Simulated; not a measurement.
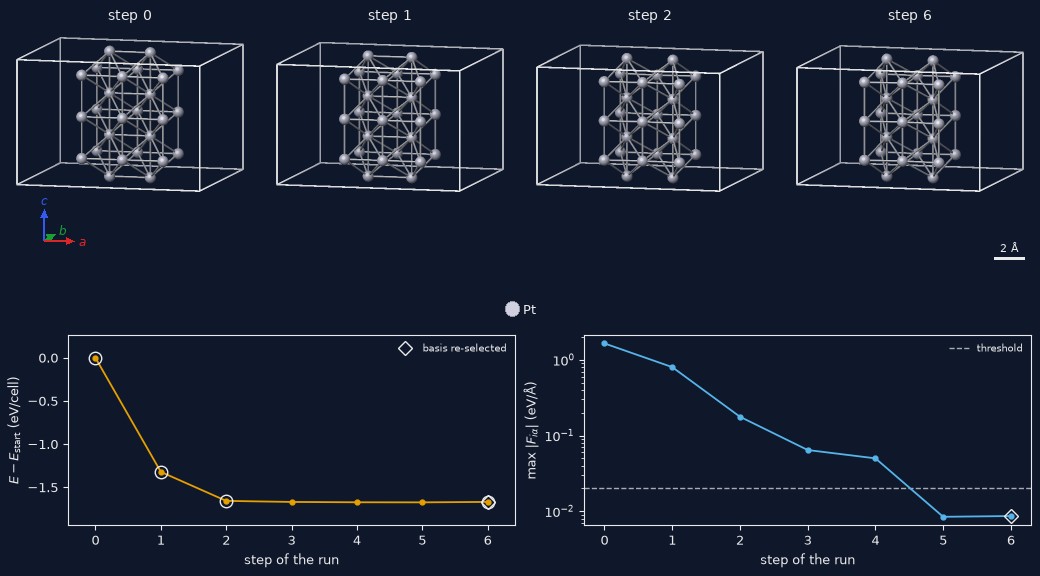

Frames of a relaxation of a wire of composition Pt, marked on the history of the run. A ball-and-stick model of the 3 repeat of the cell, with the vacuum cut short, seen slightly off an axis.

Case: wire along [1 1 0], 8 atoms a period.

Level of theory: DFT PBE, scalar-relativistic, plane waves, PAW. Set-up: plane-wave cutoff 420 eV; k-point mesh 1 × 1 × 19; occupations gaussian; smearing width 0.05 eV; no spin polarisation; cell relaxed at fixed a, b, alpha, beta, gamma; force threshold 0.02 eV/Å; at most 45 steps.

What happens along the run?

Over 5 accepted moves (6 points after the start) the energy falls by 1.668 eV per cell of the calculation. The largest force component goes from 1.6 to 0.0086 eV/Å. At 1 point the geometry stayed and the basis and grid were re-selected for the new cell (energy shift of 5.0 meV per cell of the calculation at most each time). The largest moves relative to the centre of the atoms, 0.28 Å, are those of Pt atoms. Along the periodic axis the drawn cell goes c 8.422 → 7.885 Å (−6.4 %). Near-neighbour distances that change, for instance: Pt–Pt 2.807 → 3.196 Å, Pt–Pt 2.807 → 2.580 Å, Pt–Pt 2.807 → 2.628 Å, Pt–Pt 2.807 → 2.695 Å. Bond angles that change, for instance: Pt–Pt–Pt 60.0° → 64.7°. Energy changes below include the shifts from bases selected anew. From step 0 to 1: Pt atoms move most (0.19 Å), energy −1.320 eV per cell of the calculation. From step 1 to 2: Pt atoms move most (0.18 Å), energy −0.336 eV per cell of the calculation. From step 2 to 6: Pt atoms move most (0.04 Å), energy −12.0 meV per cell of the calculation.

```
step  E − E(0), meV/atom  largest force component, eV/Å                      note
   0                0.00                         1.6489                          
   1             -165.04                         0.8019                          
   2             -206.99                         0.1772                          
   3             -208.54                         0.0644                          
   4             -209.01                         0.0500                          
   5             -209.12                         0.0084                          
   6             -208.49                         0.0086  same geometry, new basis
```

Limits of the set-up: the k-point mesh may be coarse for a cell with partly filled bands.

Timing: the PBE cell relaxation behind this (8 atoms in its input) took 43 s (wall time) on 4 threads of Intel Xeon 6975P-C (Granite Rapids), with a peak memory of 1.5 GiB. The command was `dft run input.yaml --threads 4 --pin off --max-ram 11264MiB --backend cpu --events-out ev --progress --plain --runs-dir out`. The host was shared, so the time is rough. The program was a development build.
